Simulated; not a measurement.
Here is a crystal structure:

```cif
data_structure
_symmetry_space_group_name_H-M 'P 1'
_symmetry_Int_Tables_number 1
_cell_length_a 3.1000
_cell_length_b 4.0200
_cell_length_c 6.8600
_cell_angle_alpha 90.000
_cell_angle_beta 90.000
_cell_angle_gamma 90.000
_cell_volume 85.49
loop_
_atom_site_label
_atom_site_type_symbol
_atom_site_fract_x
_atom_site_fract_y
_atom_site_fract_z
_atom_site_occupancy
Cu1 Cu 0.00000 0.50000 0.44900 1
Cu2 Cu 0.50000 0.00000 0.55100 1
Te1 Te 0.00000 0.00000 0.22300 1
Te2 Te 0.50000 0.50000 0.77700 1
```

**What crystal do these data define?**

Formula: CuTe. It is primitive orthorhombic, space group Pmmn (No. 59). The cell has 4 atoms, namely 2 Cu, 2 Te. Every Te atom has four Cu and two Te (2.54 to 2.73 Å to Cu, 3.10 Å to Te) as neighbours. Some metal-metal contacts may not be counted. The contacts within bonding distance build CuTe layers parallel to (001).

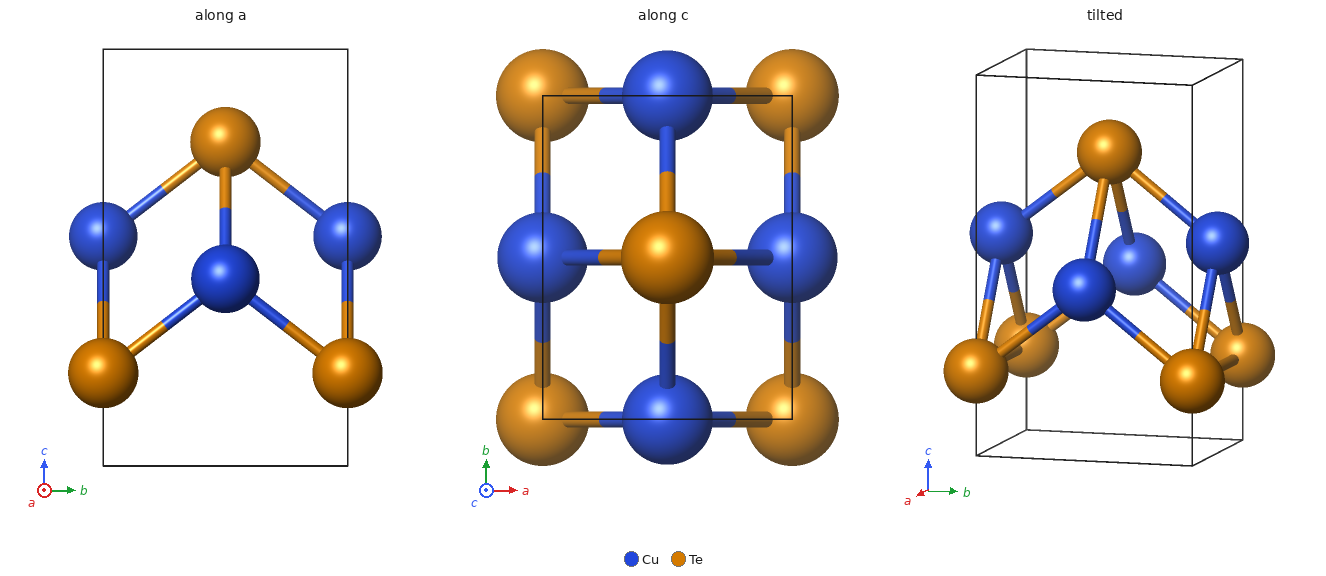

An orthographic ball-and-stick view of the structure, along the a axis, along the c axis and slightly off an axis. Lines trace the edges of the conventional unit cell.

The cell started as a structure as deposited in the Crystallography Open Database. Earlier steps of the study may have refined or changed the cell and positions. A calculation with the program used it as input.

The r2SCAN single point behind this (4 atoms in its input) took 8.6 s of wall time on 2 threads (processor not recorded). The program was a development build.
